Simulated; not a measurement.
Geometry relaxation of Al$_{8}$Ga$_{8}$P$_{16}$H (part 1 of 3)

- system: Al$_{8}$Ga$_{8}$P$_{16}$H (defect cell, 33 atoms in the cell)
- method: DFT PBE, scalar-relativistic, plane waves, PAW, spin-polarised

The structure derives from a Materials Project entry. It belongs to a series of runs on one base structure; here: H interstitial, charge +0, atoms relaxed at the host's cell.

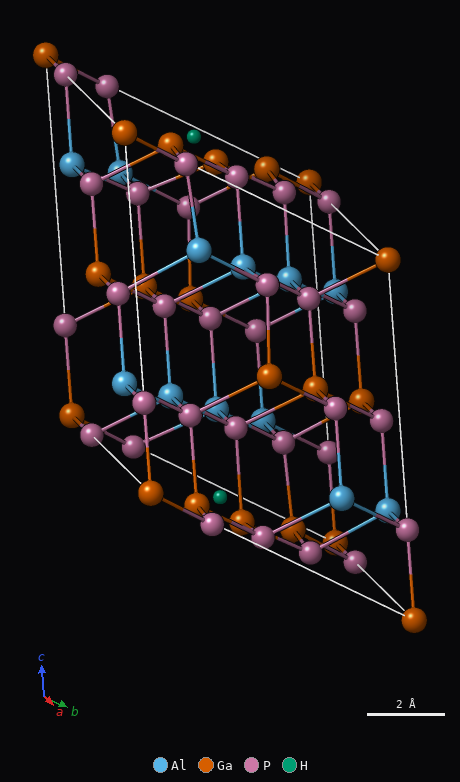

The input geometry (ball-and-stick view of the cell of the calculation, seen slightly off an axis). An atom can appear more than once, as a periodic image.

**Summary**

- outcome: converged
- electrons treated: 209
- free energy: −46685.8384 eV
- Fermi energy: 6.197 eV
- gap on the k-point mesh: 0.47 eV
- net moment of the cell: 1.00 μB
- integrated absolute moment: 1.07 μB
- final volume: 668.14 Å³
- largest force (length of the vector) at the end: 0.025 eV/Å
- hardware: 4 threads of Arm Neoverse V2, 24 GiB of memory available, shared host
- wall time: 4.9 min (CPU time 19 min)
- peak memory: 2.2 GiB

**Input file**
```yaml
crystal:
  lattice:
    - [0.0, -7.7921502857, 5.5019999343]
    - [0.0, 7.7921502857, 5.5019999343]
    - [-7.7921502857, 0.0, -5.5019999343]
  atoms:
    - { symbol: Al, position: [0.5, 0.25, 0.25] }
    - { symbol: Al, position: [0.257463452, 0.4960314474, 0.2475729715], spin: 0.091 }
    - { symbol: Al, position: [0.75, 0.0, 0.25] }
    - { symbol: Al, position: [1.0, 0.75, 0.25] }
    - { symbol: Al, position: [0.75, 0.5, 0.75] }
    - { symbol: Al, position: [0.9951326555, 0.2607239788, 0.7643203336], spin: 0.091 }
    - { symbol: Al, position: [0.5, 0.75, 0.75] }
    - { symbol: Al, position: [0.25, 0.0, 0.75] }
    - { symbol: Ga, position: [0.5, 0.0, 0.5] }
    - { symbol: Ga, position: [0.25, 0.25, 0.5] }
    - { symbol: Ga, position: [0.75, 0.75, 0.5] }
    - { symbol: Ga, position: [0.0, 0.5, 0.5] }
    - { symbol: Ga, position: [0.75, 0.25, 1.0] }
    - { symbol: Ga, position: [0.0, 0.0, 1.0] }
    - { symbol: Ga, position: [0.4853631569, 0.4985479825, 0.9840562647], spin: 0.091 }
    - { symbol: Ga, position: [0.2570796866, 0.7629386632, 1.0084494502], spin: 0.091 }
    - { symbol: P, position: [0.2505782777, 0.0005782777, 0.0] }
    - { symbol: P, position: [-0.0059487753, 0.2343937722, -0.0054249527], spin: 0.091 }
    - { symbol: P, position: [0.5034696117, 0.7543689942, -0.0066670117], spin: 0.091 }
    - { symbol: P, position: [0.7505782777, 0.5005782777, 0.0] }
    - { symbol: P, position: [0.5005782777, 0.2505782777, 0.5] }
    - { symbol: P, position: [0.7505782777, 0.0005782777, 0.5] }
    - { symbol: P, position: [0.2505782777, 0.5005782777, 0.5] }
    - { symbol: P, position: [0.0005782777, 0.7505782777, 0.5] }
    - { symbol: P, position: [0.7494217223, 0.2494217223, 0.25] }
    - { symbol: P, position: [0.4976474559, 0.4982142743, 0.2485755335], spin: 0.091 }
    - { symbol: P, position: [0.9994217223, 0.9994217223, 0.25] }
    - { symbol: P, position: [0.2525467145, 0.7518554423, 0.2444372871], spin: 0.091 }
    - { symbol: P, position: [1.0133853923, 0.5140115091, 0.7620791186], spin: 0.091 }
    - { symbol: P, position: [0.2521556067, 0.2498469278, 0.7581738727], spin: 0.091 }
    - { symbol: P, position: [0.7494217223, 0.7494217223, 0.75] }
    - { symbol: P, position: [0.4994217223, 0.9994217223, 0.75] }
    - { symbol: H, position: [0.2446263816, 0.4892732771, -0.0011019375], spin: 0.091 }
  host:
    lattice:
      - [3.8960751429, 0.0, 0.0]
      - [0.0, 3.8960751429, 0.0]
      - [0.0, 0.0, 5.5019999343]
    atoms:
      - { symbol: Al, position: [0.5, 0.5, 0.5] }
      - { symbol: Ga, position: [0.0, 0.0, 0.0] }
      - { symbol: P, position: [0.0, 0.5, 0.2511565554] }
      - { symbol: P, position: [0.5, 0.0, 0.7488434446] }
basis:
  ecutwfc: 420
  xc_grid: 2
kpoints:
  mp_grid: { grid: [2, 2, 2], shift: [0.5, 0.5, 0.5] }
hamiltonian:
  xc: pbe
scf:
  occupations: { method: gaussian, width: 0.01 }
output:
  forces: true
  stress: false
  eigenvalues: true
  populations: true
  charged_corrections:
    defect_position: [0.25, 0.5, 0.0]
    epsilon: [[11.5754, 0.0, 0.0], [0.0, 11.5754, 0.0], [0.0, 0.0, 11.6347]]
  write_density: true
  write_potential: true
  elf: true
  volumetric_format: npy
magnetization:
  spin_polarized: true
relax:
  adjacent_minimum: "off"
  f_tol: 0.025
  max_steps: 45
```

Launched with:
```bash
dft run input.yaml --threads 4 --pin off --max-ram 10240MiB --backend cpu --events-out ev --progress --plain --runs-dir out
```

**The program's output**
```
Engine: dft, aarch64-unknown-linux-gnu
Pseudopotentials: kind: paw
Pseudopotential: Al, paw, valence charge 3, recommended cutoff 420 eV (normal), Al.paw
Pseudopotential: Ga, paw, valence charge 13, recommended cutoff 420 eV (normal), Ga.paw
Pseudopotential: P, paw, valence charge 5, recommended cutoff 420 eV (normal), P.paw
Pseudopotential: H, paw, valence charge 1, recommended cutoff 420 eV (normal), H.paw
Functional definition: PBE
  parameter kappa = 0.804
  parameter beta = 0.06672455060314922
  exchange = pbe_x(kappa = kappa, mu = beta*pi^2/3)
  correlation = pbe_c(beta = beta)
Crystal: 33 atoms, lattice volume = 668.137 Å³
Basis set: ecut = 420 eV, 13067 PW (Γ), exchange–correlation on 128×128×128 points (8 copies of the dense FFT grid, shifted against one another)
Bands: 139, of which v1, the nominal top of the filled ones, is band 105 counted from 1 (104 counted from 0)
Symmetry: 1 space group operations
Space group: P1 (ITA 1), of the structure as read, at distance tolerance 8.7e-5 Å
Magnetic group: BNS 1.1 (UNI 1), of the structure as read, at distance tolerance 8.7e-5 Å
k-points: 4 of 8 (time reversal used)
Non-local potential: Al, projectors of the file, l = 0: 2, l = 1: 2, l = 2: 1
Non-local potential: Ga, projectors of the file, l = 0: 2, l = 1: 2, l = 2: 3, l = 3: 1
Non-local potential: P, projectors of the file, l = 0: 2, l = 1: 2, l = 2: 2
Non-local potential: H, projectors of the file, l = 0: 2, l = 1: 1
PAW form: soft (Blöchl's): semilocal exchange-correlation on the pseudo side does not see the compensation charge
PAW one-centre angular grid: Al, 110 points (default); XC on 64 Gauss nodes
PAW one-centre angular grid: Ga, 590 points (default); XC on 64 Gauss nodes
PAW one-centre angular grid: P, 110 points (default); XC on 64 Gauss nodes
PAW one-centre angular grid: H, 110 points (default); XC on 64 Gauss nodes
Starting moments: Σ|m| = 1.001 μB on 11 of 33 sites
Initial wavefunctions: pseudopotential atomic-orbital guess
Functional: x = pbe(κ = 0.804, μ = 0.2195149727645171), c = pbe(β = 0.06672455060314922)
SCF iter   1: F=—  HF=-46689.775980 eV  |F-HF|=—  |Δ(HF+E_count)|=         —  Δρ=2.29e-2 (↑2.29e-2 ↓2.29e-2)  dr2=1.79e1  dr2_m=5.19e-2  M=0.500 μB ∫|m|=0.513 μB  β_m=0.30  ethr=3.10e-3  ⟨swp⟩=8.5  Hψ=5121  notcnv=0  defer=19
preconditioner: auto → Resta (q_TF=auto, 2.248 Å⁻¹)  ε∞=4.1  [insulator: Δε(μ)=0.152 eV  Ē_g=11.870 eV  σ=0.010 eV  W_gap=0.55  n_scr=134 (ndim 8)  ℏωp=20.8 eV  f_vac=0.000  D(μ)=35.20/eV (n_scr^D=320)  ε∞_Penn≈4.1]
spin=Collinear: Resta preconditioning applied to the charge; magnetization (m = ρ↑ − ρ↓) channel mixes plain (no charge-response kernel on spin).
SCF iter   2: F=—  HF=-46686.899528 eV  |F-HF|=—  |Δ(HF+E_count)|=    2.88e0  Δρ=1.64e-2 (↑1.63e-2 ↓1.64e-2)  dr2=8.07e0  dr2_m=2.77e-2  M=0.500 μB ∫|m|=0.511 μB  β_m=0.30  ethr=3.10e-3  ⟨swp⟩=3.0  Hψ=1838  notcnv=0  defer=220
SCF iter   3: F=—  HF=-46685.088213 eV  |F-HF|=—  |Δ(HF+E_count)|=    1.81e0  Δρ=5.09e-3 (↑4.90e-3 ↓5.09e-3)  dr2=5.41e-1  dr2_m=1.55e-2  M=0.532 μB ∫|m|=0.542 μB  β_m=0.30  ethr=3.10e-3  ⟨swp⟩=3.0  Hψ=1512  notcnv=0  defer=220
SCF iter   4: F=—  HF=-46685.077164 eV  |F-HF|=—  |Δ(HF+E_count)|=   1.10e-2  Δρ=3.27e-3 (↑3.12e-3 ↓3.27e-3)  dr2=6.12e-2  dr2_m=4.71e-2  M=0.985 μB ∫|m|=0.991 μB  β_m=0.30  ethr=2.59e-4  ⟨swp⟩=2.8  Hψ=2192  notcnv=0  defer=214
SCF iter   5: F=—  HF=-46685.119133 eV  |F-HF|=—  |Δ(HF+E_count)|=   4.20e-2  Δρ=2.51e-3 (↑2.24e-3 ↓2.51e-3)  dr2=1.30e-2  dr2_m=3.14e-2  M=1.000 μB ∫|m|=1.015 μB  β_m=0.30  ethr=2.93e-5  ⟨swp⟩=3.0  Hψ=1840  notcnv=0  defer=214
SCF iter   6: F=—  HF=-46685.149788 eV  |F-HF|=—  |Δ(HF+E_count)|=   3.07e-2  Δρ=1.95e-3 (↑1.76e-3 ↓1.95e-3)  dr2=5.51e-3  dr2_m=1.99e-2  M=1.000 μB ∫|m|=1.024 μB  β_m=0.30  ethr=6.21e-6  ⟨swp⟩=3.1  Hψ=1884  notcnv=0  defer=214
SCF iter   7: F=—  HF=-46685.170440 eV  |F-HF|=—  |Δ(HF+E_count)|=   2.07e-2  Δρ=1.52e-3 (↑1.52e-3 ↓1.37e-3)  dr2=3.16e-4  dr2_m=1.27e-2  M=1.000 μB ∫|m|=1.033 μB  β_m=0.30  ethr=2.64e-6  ⟨swp⟩=3.4  Hψ=1838  notcnv=0  defer=214
SCF iter   8: F=—  HF=-46685.180130 eV  |F-HF|=—  |Δ(HF+E_count)|=   9.69e-3  Δρ=1.16e-3 (↑1.16e-3 ↓1.15e-3)  dr2=2.09e-4  dr2_m=8.12e-3  M=1.000 μB ∫|m|=1.042 μB  β_m=0.30  ethr=1.51e-7  ⟨swp⟩=3.4  Hψ=2228  notcnv=0  defer=214
SCF iter   9: F=—  HF=-46685.186730 eV  |F-HF|=—  |Δ(HF+E_count)|=   6.60e-3  Δρ=9.36e-4 (↑9.08e-4 ↓9.36e-4)  dr2=2.74e-4  dr2_m=5.17e-3  M=1.000 μB ∫|m|=1.049 μB  β_m=0.30  ethr=1.00e-7  ⟨swp⟩=3.1  Hψ=1904  notcnv=0  defer=214
Mixer restart at iter 9: flushing history
spin-set hold released at iteration 9 (site moments contracting): the magnetisation degrees of freedom join the quasi-Newton model from the next iteration; the mixer history was flushed
SCF iter  10: F=—  HF=-46685.191001 eV  |F-HF|=—  |Δ(HF+E_count)|=   4.27e-3  Δρ=7.67e-4 (↑7.09e-4 ↓7.67e-4)  dr2=3.50e-4  dr2_m=3.30e-3  M=1.000 μB ∫|m|=1.055 μB  β_m=0.56  ethr=1.00e-7  ⟨swp⟩=3.0  Hψ=1784  notcnv=0  defer=214
SCF iter  11: F=—  HF=-46685.198707 eV  |F-HF|=—  |Δ(HF+E_count)|=   7.71e-3  Δρ=1.58e-4 (↑1.32e-4 ↓1.58e-4)  dr2=1.39e-4  dr2_m=1.11e-4  M=1.000 μB ∫|m|=1.075 μB  β_m=0.76  ethr=1.00e-7  ⟨swp⟩=4.8  Hψ=2457  notcnv=0  defer=214
SCF iter  12: F=—  HF=-46685.198996 eV  |F-HF|=—  |Δ(HF+E_count)|=   2.89e-4  Δρ=3.21e-5 (↑3.21e-5 ↓2.94e-5)  dr2=1.52e-5  dr2_m=5.21e-7  M=1.000 μB ∫|m|=1.080 μB  β_m=0.67  ethr=6.65e-8  ⟨swp⟩=3.5  Hψ=2123  notcnv=0  defer=214
SCF iter  13: F=—  HF=-46685.198985 eV  |F-HF|=—  |Δ(HF+E_count)|=   1.04e-5  Δρ=1.54e-5 (↑1.54e-5 ↓1.13e-5)  dr2=2.49e-6  dr2_m=1.18e-7  M=1.000 μB ∫|m|=1.080 μB  β_m=0.71  ethr=7.28e-9  ⟨swp⟩=21.8  Hψ=12358  notcnv=0
SCF iter  14: F=-46685.198986 eV  HF=-46685.198986 eV  |F-HF|=1.92e-7  |Δ(HF+E_count)|=   8.01e-7  Δρ=4.08e-6 (↑4.08e-6 ↓3.64e-6)  dr2=2.59e-7  dr2_m=8.54e-9  M=1.000 μB ∫|m|=1.080 μB  ethr=1.19e-9  ⟨swp⟩=11.0  Hψ=8065  notcnv=0
SCF 1 converged in 14 iterations: F = -46685.198986 eV  dr2 = 2.59e-7
  greatest PAW one-centre occupation: 0.995 electrons in one spin orbital (limit 2), on the Ga atom at site 14 (counted from 0), in its partial waves of l = 2
relax step   1: F+E_penalty+E_count = -46685.19898627 eV  Δ(F+E_penalty+E_count) = +0.000e0 eV  max|allowed force component| = 1.335e0 eV/Å  Δτ_max = 0.0000 Å  (14 SCF iters, dr2 threshold 1.56e-5 eV, accepted)
Initial density: handed on by an earlier stage of this run
Starting moments: Σ|m| = 1.001 μB on 11 of 33 sites; this step starts from the density that it was given
Initial wavefunctions: those handed on with the density
iter 1 solved again at ethr=6.90e-5 eV; its pass at ethr=3.10e-3 eV (dr2=1.44e-1 eV) is discarded
SCF iter   1: F=—  HF=-46685.674283 eV  |F-HF|=—  |Δ(HF+E_count)|=         —  Δρ=2.99e-3 (↑2.99e-3 ↓2.78e-3)  dr2=1.46e-1  dr2_m=1.83e-2  M=1.000 μB ∫|m|=1.082 μB  β_m=0.30  ethr=6.90e-5  ⟨swp⟩=2.2  Hψ=4076  notcnv=0  defer=214
preconditioner: auto → Resta (q_TF=auto, 2.248 Å⁻¹)  ε∞=3.9  [insulator: Δε(μ)=0.618 eV  Ē_g=12.212 eV  σ=0.010 eV  W_gap=1.00  n_scr=134 (ndim 8)  ℏωp=20.8 eV  f_vac=0.000  D(μ)=0.00/eV (n_scr^D=0)  ε∞_Penn≈3.9]
spin=Collinear: Resta preconditioning applied to the charge; magnetization (m = ρ↑ − ρ↓) channel mixes plain (no charge-response kernel on spin).
SCF iter   2: F=—  HF=-46685.677776 eV  |F-HF|=—  |Δ(HF+E_count)|=   3.49e-3  Δρ=2.17e-3 (↑2.17e-3 ↓1.96e-3)  dr2=6.41e-2  dr2_m=9.82e-3  M=1.000 μB ∫|m|=1.080 μB  β_m=0.62  ethr=6.90e-5  ⟨swp⟩=2.1  Hψ=1131  notcnv=0  defer=214
SCF iter   3: F=—  HF=-46685.696427 eV  |F-HF|=—  |Δ(HF+E_count)|=   1.87e-2  Δρ=3.29e-4 (↑3.29e-4 ↓2.65e-4)  dr2=1.18e-3  dr2_m=2.24e-4  M=1.000 μB ∫|m|=1.077 μB  β_m=0.73  ethr=3.07e-5  ⟨swp⟩=3.5  Hψ=1515  notcnv=0  defer=214
SCF iter   4: F=—  HF=-46685.697283 eV  |F-HF|=—  |Δ(HF+E_count)|=   8.56e-4  Δρ=7.56e-5 (↑7.56e-5 ↓6.64e-5)  dr2=9.72e-5  dr2_m=7.89e-6  M=1.000 μB ∫|m|=1.076 μB  β_m=0.71  ethr=5.65e-7  ⟨swp⟩=3.0  Hψ=2171  notcnv=0  defer=214
iter 5 did not close the SCF: its close was put off for a magnetic moment that had not settled (scf_convergence_deferred on its scf_iter line)
SCF iter   5: F=-46685.697274 eV  HF=-46685.697294 eV  |F-HF|=2.02e-5  |Δ(HF+E_count)|=   1.10e-5  Δρ=3.44e-5 (↑3.44e-5 ↓3.30e-5)  dr2=2.03e-5  dr2_m=1.72e-6  M=1.000 μB ∫|m|=1.076 μB  β_m=0.65  ethr=4.65e-8  ⟨swp⟩=21.6  Hψ=12377  notcnv=0
SCF iter   6: F=-46685.697296 eV  HF=-46685.697293 eV  |F-HF|=3.12e-6  |Δ(HF+E_count)|=   6.50e-7  Δρ=1.27e-5 (↑1.27e-5 ↓1.22e-5)  dr2=2.82e-6  dr2_m=4.27e-7  M=1.000 μB ∫|m|=1.076 μB  ethr=9.69e-9  ⟨swp⟩=10.5  Hψ=8478  notcnv=0
SCF 2 converged in 6 iterations: F = -46685.697296 eV  dr2 = 2.82e-6
[... from here on the iterations of each SCF are left out, up to the last one ...]
relax step   2: F+E_penalty+E_count = -46685.69729630 eV  Δ(F+E_penalty+E_count) = -4.983e-1 eV  max|allowed force component| = 5.816e-1 eV/Å  Δτ_max = 0.1840 Å  (6 SCF iters, dr2 threshold 1.00e-4 eV, accepted)
preconditioner: auto → Resta (q_TF=auto, 2.248 Å⁻¹)  ε∞=3.9  [insulator: Δε(μ)=0.577 eV  Ē_g=12.224 eV  σ=0.010 eV  W_gap=1.00  n_scr=134 (ndim 8)  ℏωp=20.8 eV  f_vac=0.000  D(μ)=0.00/eV (n_scr^D=0)  ε∞_Penn≈3.9]
spin=Collinear: Resta preconditioning applied to the charge; magnetization (m = ρ↑ − ρ↓) channel mixes plain (no charge-response kernel on spin).
SCF 3 converged in 7 iterations: F = -46685.807987 eV  dr2 = 1.23e-7
relax step   3: F+E_penalty+E_count = -46685.80798670 eV  Δ(F+E_penalty+E_count) = -1.107e-1 eV  max|allowed force component| = 1.525e-1 eV/Å  Δτ_max = 0.1950 Å  (7 SCF iters, dr2 threshold 2.11e-5 eV, accepted)
preconditioner: auto → Resta (q_TF=auto, 2.248 Å⁻¹)  ε∞=3.9  [insulator: Δε(μ)=0.532 eV  Ē_g=12.220 eV  σ=0.010 eV  W_gap=1.00  n_scr=134 (ndim 8)  ℏωp=20.8 eV  f_vac=0.000  D(μ)=0.00/eV (n_scr^D=0)  ε∞_Penn≈3.9]
spin=Collinear: Resta preconditioning applied to the charge; magnetization (m = ρ↑ − ρ↓) channel mixes plain (no charge-response kernel on spin).
SCF 4 converged in 8 iterations: F = -46685.834292 eV  dr2 = 4.78e-9
  greatest PAW one-centre occupation: 0.994 electrons in one spin orbital (limit 2), on the Ga atom at site 14 (counted from 0), in its partial waves of l = 2
relax step   4: F+E_penalty+E_count = -46685.83429175 eV  Δ(F+E_penalty+E_count) = -2.631e-2 eV  max|allowed force component| = 8.388e-2 eV/Å  Δτ_max = 0.1952 Å  (8 SCF iters, dr2 threshold 1.60e-6 eV, accepted)
SCF iter   1: F=—  HF=-46685.835198 eV  |F-HF|=—  |Δ(HF+E_count)|=         —  Δρ=8.88e-4 (↑8.88e-4 ↓4.69e-4)  dr2=4.04e-3  dr2_m=1.53e-3  M=1.000 μB ∫|m|=1.065 μB  β_m=0.30  ethr=1.96e-5  ⟨swp⟩=4.0  Hψ=2310  notcnv=0  defer=214
preconditioner: auto → Resta (q_TF=auto, 2.248 Å⁻¹)  ε∞=3.9  [insulator: Δε(μ)=0.485 eV  Ē_g=12.219 eV  σ=0.010 eV  W_gap=1.00  n_scr=134 (ndim 8)  ℏωp=20.8 eV  f_vac=0.000  D(μ)=0.00/eV (n_scr^D=0)  ε∞_Penn≈3.9]
spin=Collinear: Resta preconditioning applied to the charge; magnetization (m = ρ↑ − ρ↓) channel mixes plain (no charge-response kernel on spin).
SCF iter   2: F=—  HF=-46685.836560 eV  |F-HF|=—  |Δ(HF+E_count)|=   1.36e-3  Δρ=6.56e-4 (↑6.56e-4 ↓3.38e-4)  dr2=2.17e-3  dr2_m=8.33e-4  M=1.000 μB ∫|m|=1.064 μB  β_m=0.65  ethr=1.93e-6  ⟨swp⟩=2.0  Hψ=1584  notcnv=0  defer=214
SCF iter   3: F=—  HF=-46685.838191 eV  |F-HF|=—  |Δ(HF+E_count)|=   1.63e-3  Δρ=4.32e-5 (↑4.32e-5 ↓2.32e-5)  dr2=2.02e-5  dr2_m=2.67e-6  M=1.000 μB ∫|m|=1.064 μB  β_m=0.69  ethr=1.04e-6  ⟨swp⟩=2.5  Hψ=1480  notcnv=0  defer=214
SCF iter   4: F=—  HF=-46685.838372 eV  |F-HF|=—  |Δ(HF+E_count)|=   1.81e-4  Δρ=1.53e-5 (↑1.53e-5 ↓1.09e-5)  dr2=2.21e-6  dr2_m=3.93e-7  M=1.000 μB ∫|m|=1.064 μB  β_m=0.83  ethr=9.66e-9  ⟨swp⟩=3.2  Hψ=1765  notcnv=0  defer=214
SCF iter   5: F=—  HF=-46685.838374 eV  |F-HF|=—  |Δ(HF+E_count)|=   2.25e-6  Δρ=4.56e-6 (↑4.56e-6 ↓4.43e-6)  dr2=4.14e-7  dr2_m=1.98e-8  M=1.000 μB ∫|m|=1.063 μB  β_m=0.73  ethr=1.06e-9  ⟨swp⟩=2.0  Hψ=1734  notcnv=0  defer=214
iter 6 did not close the SCF: its close was put off for a magnetic moment that had not settled (scf_convergence_deferred on its scf_iter line)
SCF iter   6: F=-46685.838374 eV  HF=-46685.838374 eV  |F-HF|=1.08e-8  |Δ(HF+E_count)|=   1.52e-7  Δρ=1.77e-6 (↑1.71e-6 ↓1.77e-6)  dr2=5.63e-8  dr2_m=4.81e-9  M=1.000 μB ∫|m|=1.063 μB  β_m=0.74  ethr=4.78e-11  ⟨swp⟩=18.0  Hψ=9538  notcnv=0
iter 7 did not close the SCF: its close was put off for a magnetic moment that had not settled (scf_convergence_deferred on its scf_iter line)
SCF iter   7: F=-46685.838374 eV  HF=-46685.838374 eV  |F-HF|=5.66e-9  |Δ(HF+E_count)|=   2.97e-8  Δρ=4.84e-7 (↑4.80e-7 ↓4.84e-7)  dr2=6.72e-9  dr2_m=4.79e-10  M=1.000 μB ∫|m|=1.063 μB  β_m=0.79  ethr=2.70e-11  ⟨swp⟩=6.5  Hψ=6142  notcnv=0
SCF iter   8: F=-46685.838374 eV  HF=-46685.838374 eV  |F-HF|=7.49e-10  |Δ(HF+E_count)|=   7.76e-9  Δρ=1.49e-7 (↑1.49e-7 ↓1.28e-7)  dr2=5.84e-10  dr2_m=2.84e-11  M=1.000 μB ∫|m|=1.063 μB  ethr=3.22e-12  ⟨swp⟩=5.8  Hψ=5427  notcnv=0
SCF 5 converged in 8 iterations: F = -46685.838374 eV  dr2 = 5.84e-10
relax step   5: F+E_penalty+E_count = -46685.83837394 eV  Δ(F+E_penalty+E_count) = -4.082e-3 eV  max|allowed force component| = 2.353e-2 eV/Å  Δτ_max = 0.0749 Å  (8 SCF iters, accepted)
```
